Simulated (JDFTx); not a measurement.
**A series of single points on Cr**

System: Cr (Im-3m, 1 atom in the cell).
Method: Kohn-Sham DFT of a periodic cell, RPBE, PseudoDojo-SR-PBE-0.5-standard, spin-polarised (JDFTx 1.7.0 (patched build)).

The 7 runs differ only in the geometry, by an even scaling of the cell at fixed fractional positions. The structure derives from a Materials Project entry.

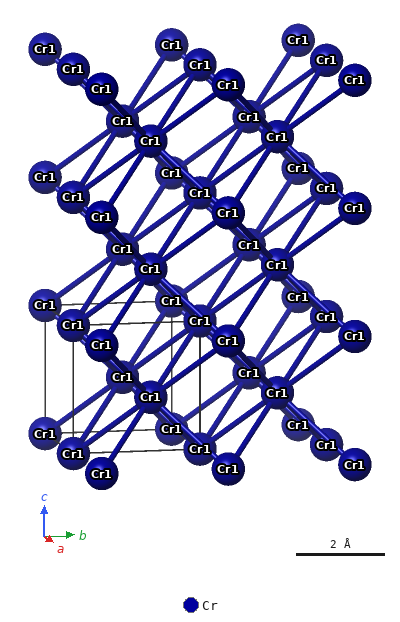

Figure 1. The structure of run 4 (ball-and-stick view of the cell 2 times as large as that of the calculation, set on its symmetry axes, repeated 2 × 2 × 3, seen slightly off an axis; atoms are numbered from 1 in the order of the input).

### Input of run 4
```
lattice \
   -2.8052033365     2.8052033365     2.8052033365 \
    2.8052033365    -2.8052033365     2.8052033365 \
    2.8052033365     2.8052033365    -2.8052033365
coords-type Cartesian
ion Cr     0.0000000000     0.0000000000     0.0000000000 1

ion-species pseudo/Cr.upf
elec-cutoff 47
elec-ex-corr gga-x-rpbe gga-c-pbe
kpoint-folding 12 12 12
elec-smearing Fermi 0.0018374661
elec-n-bands 14
spintype z-spin
initial-magnetic-moments Cr 3
elec-initial-magnetization 3 no
electronic-SCF nIterations 100 energyDiffThreshold 1e-09
electronic-minimize nIterations 30 energyDiffThreshold 1e-7
forces-output-coords Cartesian

dump-name run.$VAR
dump End Ecomponents EigStats BandEigs Kpoints Forces Stress
```

Command:
```bash
jdftx -c 1 -i Cr.in -o Cr.out
```

Run 3 differs from it as follows:
```diff
-   -2.8052033365     2.8052033365     2.8052033365 \
-    2.8052033365    -2.8052033365     2.8052033365 \
-    2.8052033365     2.8052033365    -2.8052033365
+   -2.7863759012     2.7863759012     2.7863759012 \
+    2.7863759012    -2.7863759012     2.7863759012 \
+    2.7863759012     2.7863759012    -2.7863759012
```

### Results, with one run withheld

| run | volume per atom (Å³) | free energy per atom, from the lowest run given (meV) | pressure (GPa) |
| --- | --- | --- | --- |
| 1 | 12.299 | 0.00 | −9.23 |
| 2 | 12.561 | 18.39 | −13.32 |
| 3 | 12.823 | ? | ? |
| 4 | 13.084 | 73.51 | −20.25 |
| 5 | 13.346 | 108.92 | −23.19 |
| 6 | 13.608 | 148.86 | −25.76 |
| 7 | 13.870 | 192.76 | −28.07 |

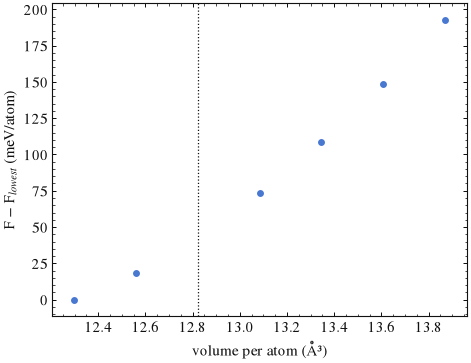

Figure 2. Free energy per atom of the runs given; the dotted line marks run 3.

Estimate the energy of run 3 from the others.

A cubic polynomial in V^(−2/3) (the Birch–Murnaghan form), fitted to the 6 runs given, misses them by at most 0.02 meV per atom. With x = V^(−2/3) − 0.17987 Å⁻², it reads F = 76.632 − 13980 x + 5.3008e+05 x² + 4.5433e+05 x³ (meV per atom). At run 3 it gives 43.18 meV per atom, and the run itself gives 43.12. The slope of the fit gives a pressure −dF/dV of −16.95 GPa there, and the run prints −17.00 GPa. The fit has no minimum inside this range.

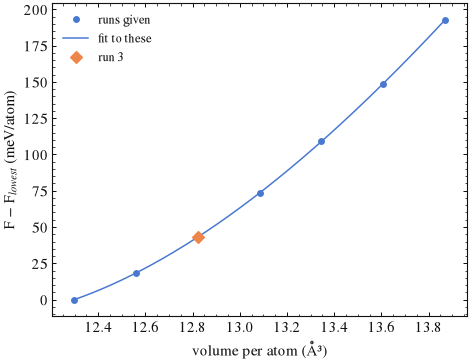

Figure 3. The fit and the withheld run.

### Some lines of the output (run 3)
```
[...]
unit cell volume = 86.5325
     Etot =      -86.3990636056227004
        F =      -86.3992877511815465
	HOMO-LUMO gap: +0.001272
	Optical gap  : +0.012485 at state 131 ( [ +0.250000 +0.333333 -0.333333 ] spin -1 )
```

Time and hardware: 7 timed runs behind this (RPBE equation of state) took 54 to 61 s of wall time each (median 58 s), on one thread of Arm Neoverse V2. The hosts were shared, so the times are rough.
